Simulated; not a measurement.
# From BN to GaN

System: BN (Fmm2, 6 atoms in the cell).
Method of run 1: DFT PBE, scalar-relativistic, plane waves, PAW, no spin polarisation.
System of run 2: GaN (6 atoms in the cell).

On run 1: The structure derives from a Materials Project entry. On run 2: The structure derives from a Materials Project entry. It belongs to a series of runs on one base structure; here: band edges sought over the zone. Text and figures count atoms from 1; the logs count them from 0 in places.

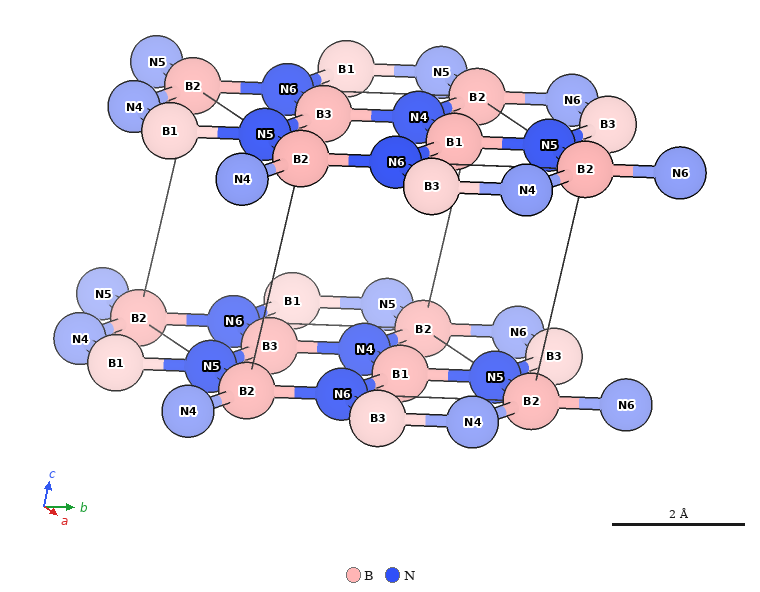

The structure as given in the input (ball-and-stick view of the cell of the calculation, seen slightly off an axis; neighbours outside the cell are drawn fainter; atoms are numbered from 1 in the order of the input).

### Input, run 1
```yaml
crystal:
  lattice:
    - [0.0, 0.0, 4.350904587]
    - [-3.7683739983, 0.0, 2.1754522935]
    - [0.0, -4.2272696716, 2.1754522935]
  atoms:
    - { symbol: B, position: [0.6666911232, 0.6666666667, 0.0] }
    - { symbol: B, position: [2.44565e-05, 0.0, 0.0] }
    - { symbol: B, position: [0.3333577898, 0.3333333333, 0.0] }
    - { symbol: "N", position: [0.3333422002, 0.6666666667, 0.0] }
    - { symbol: "N", position: [0.6666755335, 0.0, 0.0] }
    - { symbol: "N", position: [8.8668e-06, 0.3333333333, 0.0] }
basis:
  ecutwfc: 420
kpoints:
  mp_grid: { grid: [8, 8, 8] }
  band_path: { path: [VBM, CBM], npoints: 2 }
hamiltonian:
  xc: pbe
scf:
  occupations: { method: gaussian, width: 0.02 }
output:
  forces: true
  stress: true
  eigenvalues: true
checkpoint:
  read: start.run
  write: ck
  compress: false
  write_wavefunctions: false
  write_every: 100000
```

Command:
```bash
dft run input.yaml --threads 1 --pin off --max-ram 2560MiB --backend cpu --events-out ev --progress --plain --runs-dir out
```

Hardware: 1 thread of Intel Xeon (Granite Rapids), 64 GiB of memory available, shared host.

### Output, shortened to warnings, some set-up lines, iterations and results (run 1)
```
Basis set: ecut = 420 eV, 1341 PW (Γ), exchange–correlation on 60×60×64 points (8 copies of the dense FFT grid, shifted against one another)
Symmetry: 12 space group operations
k-points: 95 of 512 (time reversal used)
Initial density: read from a saved state, or passed on in memory by an earlier SCF of this step, an earlier step, the calling program or the single point that the run made first
[...]
SCF iter   1: F=—  HF=-1627.290638 eV  |F-HF|=—  |Δ(HF+E_count)|=         —  Δρ=6.62e-7  dr2=1.96e-10  ethr=2.17e-8  ⟨swp⟩=3.4  Hψ=15155  notcnv=0
SCF iter   2: F=-1627.290638 eV  HF=-1627.290638 eV  |F-HF|=9.75e-11  |Δ(HF+E_count)|=   1.35e-9  Δρ=3.68e-7  dr2=3.82e-11  ethr=1.00e-12  ⟨swp⟩=6.1  Hψ=6585  notcnv=0
SCF 1 converged in 2 iterations: F = -1627.290638 eV  dr2 = 3.82e-11
NSCF: frozen V_eff on 46 k-points
NSCF: frozen V_eff on 46 k-points
NSCF: frozen V_eff on 46 k-points
NSCF: frozen V_eff on 46 k-points
NSCF: frozen V_eff on 46 k-points
NSCF: frozen V_eff on 32 k-points
NSCF: frozen V_eff on 12 k-points
NSCF: frozen V_eff on 8 k-points
NSCF: frozen V_eff on 6 k-points
NSCF: frozen V_eff on 11 k-points
NSCF: frozen V_eff on 7 k-points
NSCF: frozen V_eff on 2 k-points
NSCF: frozen V_eff on 3 k-points
SCF converged after 2 iterations
Free energy (F): -1627.290638 eV
Harris-Foulkes:  -1627.290638 eV  (|F-HF|=9.75e-11)
Internal energy: -1627.290638 eV  (E = F + TS)
E sigma→0 (E₀):  -1627.290638 eV
Fermi energy:    4.646540 eV
--- Per-component energies (eV) ---
  E_band       = -111.925822
  E_kinetic    = 548.269527
  E_local      = -1462.451537  (includes V_loc(G=0)·N_el)
  E_nonlocal   = 173.119287
  E_hartree    = 519.894274
  E_xc         = -276.008108
  E_vxc        = -342.331999  (∫ρ·V_xc dr)
  E_paw        = -620.268626  (= ΣΔE_a)
  E_vpaw       = -68.320008  (= ΣTr[D̂ρ^β])
  E_aug_tail   = 0.000301  (compensation charges beyond the density's cutoff)
  E_ewald      = -509.845757
  E_smearing   = -0.000000  (= −TS)
  E_closure    = 0.000000  (closes the sum)
  Σ components = -1627.290638   (vs F -1627.290638, Δ=0.00e0)
--- Forces (eV/Å), atoms counted from 1 ---
  atom   1  B     -0.00000000     0.00000000    -0.00001281
  atom   2  B     -0.00000000     0.00000000    -0.00001281
  atom   3  B     -0.00000000     0.00000000    -0.00001281
  atom   4  N      0.00000000    -0.00000000     0.00001280
  atom   5  N      0.00000000    -0.00000000     0.00001280
  atom   6  N      0.00000000    -0.00000000     0.00001280
  max |Σ_I F_I| component: 1.05e-8 eV/Å
--- Stress (GPa, compression-positive) ---
       -0.005483       0.000000       0.000000
        0.000000       0.041666      -0.000000
        0.000000      -0.000000      -0.006510
  P = ⅓ Tr σ = 0.0099 GPa (0.099 kbar)
```

The input of run 2 differs as follows (lines with − go, lines with + come):
```diff
-    - [0.0, 0.0, 4.350904587]
-    - [-3.7683739983, 0.0, 2.1754522935]
-    - [0.0, -4.2272696716, 2.1754522935]
+    - [0.0, 0.0, 5.5407482902]
+    - [-4.8541924762, 0.0, 2.7703741451]
+    - [0.0, -3.5721008751, 2.7703741451]
-    - { symbol: B, position: [0.6666911232, 0.6666666667, 0.0] }
-    - { symbol: B, position: [2.44565e-05, 0.0, 0.0] }
-    - { symbol: B, position: [0.3333577898, 0.3333333333, 0.0] }
-    - { symbol: "N", position: [0.3333422002, 0.6666666667, 0.0] }
-    - { symbol: "N", position: [0.6666755335, 0.0, 0.0] }
-    - { symbol: "N", position: [8.8668e-06, 0.3333333333, 0.0] }
+    - { symbol: Ga, position: [0.6678125796, 0.6666666667, 0.0] }
+    - { symbol: Ga, position: [0.0011459129, 0.0, 0.0] }
+    - { symbol: Ga, position: [0.3344792463, 0.3333333333, 0.0] }
+    - { symbol: "N", position: [0.3322207437, 0.6666666667, 0.0] }
+    - { symbol: "N", position: [0.6655540771, 0.0, 0.0] }
+    - { symbol: "N", position: [-0.0011125896, 0.3333333333, 0.0] }
```

What does this change do to the results?

The total energies belong to different systems, so their difference says nothing on which is more stable or more accurate. The gap on the mesh goes from 4.34 to 1.14 eV. The volume per atom goes from 11.55 to 16.01 Å³. The plane waves at Γ go from 1341 to 1891. On the same kind of shared host run 2 took about 1.9 times as long.

### Output, shortened to warnings, some set-up lines, iterations and results (run 2)
```
Basis set: ecut = 420 eV, 1891 PW (Γ), exchange–correlation on 80×80×64 points (8 copies of the dense FFT grid, shifted against one another)
Symmetry: 12 space group operations
k-points: 95 of 512 (time reversal used)
Initial density: read from a saved state, or passed on in memory by an earlier SCF of this step, an earlier step, the calling program or the single point that the run made first
[...]
SCF iter   1: F=—  HF=-12501.693484 eV  |F-HF|=—  |Δ(HF+E_count)|=         —  Δρ=9.07e-7  dr2=2.80e-10  ethr=1.47e-7  ⟨swp⟩=3.0  Hψ=19632  notcnv=0
SCF iter   2: F=-12501.693484 eV  HF=-12501.693484 eV  |F-HF|=1.82e-10  |Δ(HF+E_count)|=   1.73e-7  Δρ=4.37e-7  dr2=1.02e-10  ethr=1.00e-12  ⟨swp⟩=5.7  Hψ=12753  notcnv=0
SCF 1 converged in 2 iterations: F = -12501.693484 eV  dr2 = 1.02e-10
NSCF: frozen V_eff on 46 k-points
NSCF: frozen V_eff on 46 k-points
NSCF: frozen V_eff on 46 k-points
NSCF: frozen V_eff on 46 k-points
NSCF: frozen V_eff on 1 k-points
NSCF: frozen V_eff on 5 k-points
NSCF: frozen V_eff on 11 k-points
NSCF: frozen V_eff on 11 k-points
NSCF: frozen V_eff on 11 k-points
NSCF: frozen V_eff on 6 k-points
NSCF: frozen V_eff on 7 k-points
NSCF: frozen V_eff on 2 k-points
NSCF: frozen V_eff on 3 k-points
SCF converged after 2 iterations
Free energy (F): -12501.693484 eV
Harris-Foulkes:  -12501.693484 eV  (|F-HF|=1.82e-10)
Internal energy: -12501.693484 eV  (E = F + TS)
E sigma→0 (E₀):  -12501.693484 eV
Fermi energy:    5.957570 eV
--- Per-component energies (eV) ---
  E_band       = -246.145692
  E_kinetic    = 733.525989
  E_local      = -7303.417047  (includes V_loc(G=0)·N_el)
  E_nonlocal   = 1419.019886
  E_hartree    = 3302.610946
  E_xc         = -383.229266
  E_vxc        = -397.591612  (∫ρ·V_xc dr)
  E_paw        = -6355.638610  (= ΣΔE_a)
  E_vpaw       = -1302.905243  (= ΣTr[D̂ρ^β])
  E_aug_tail   = -0.000139  (compensation charges beyond the density's cutoff)
  E_ewald      = -3914.565244
  E_smearing   = -0.000000  (= −TS)
  E_closure    = -0.000000  (closes the sum)
  Σ components = -12501.693484   (vs F -12501.693484, Δ=0.00e0)
--- Forces (eV/Å), atoms counted from 1 ---
  atom   1  Ga    -0.00000000     0.00000000    -0.00056665
  atom   2  Ga    -0.00000000     0.00000000    -0.00056665
  atom   3  Ga    -0.00000000     0.00000000    -0.00056665
  atom   4  N     -0.00000000    -0.00000000     0.00056627
  atom   5  N      0.00000000    -0.00000000     0.00056627
  atom   6  N      0.00000000    -0.00000000     0.00056627
  max |Σ_I F_I| component: 1.16e-6 eV/Å
--- Stress (GPa, compression-positive) ---
       -0.038136      -0.000000      -0.000000
       -0.000000      -0.066939      -0.000000
       -0.000000      -0.000000      -0.051121
  P = ⅓ Tr σ = -0.0521 GPa (-0.521 kbar)
```

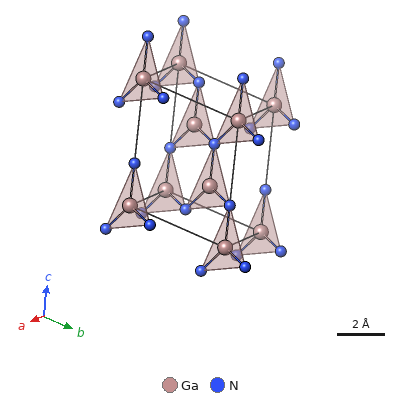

The input structure of run 2 (polyhedral view of the reduced cell, seen slightly off an axis; polyhedra are completed across the faces of the cell).

### The two runs side by side

```tsv
quantity	run 1	run 2
outcome	converged	converged
free energy per atom (eV)	−271.2151	−2083.6156
gap on the mesh (eV)	4.34	1.14
pressure (GPa)	0.01	−0.05
volume per atom (Å³)	11.55	16.01
largest force (eV/Å)	0.000	0.001
irreducible k-points	95	95
plane waves at Γ	1341	1891
wall time (shared host)	11 s	20 s
```
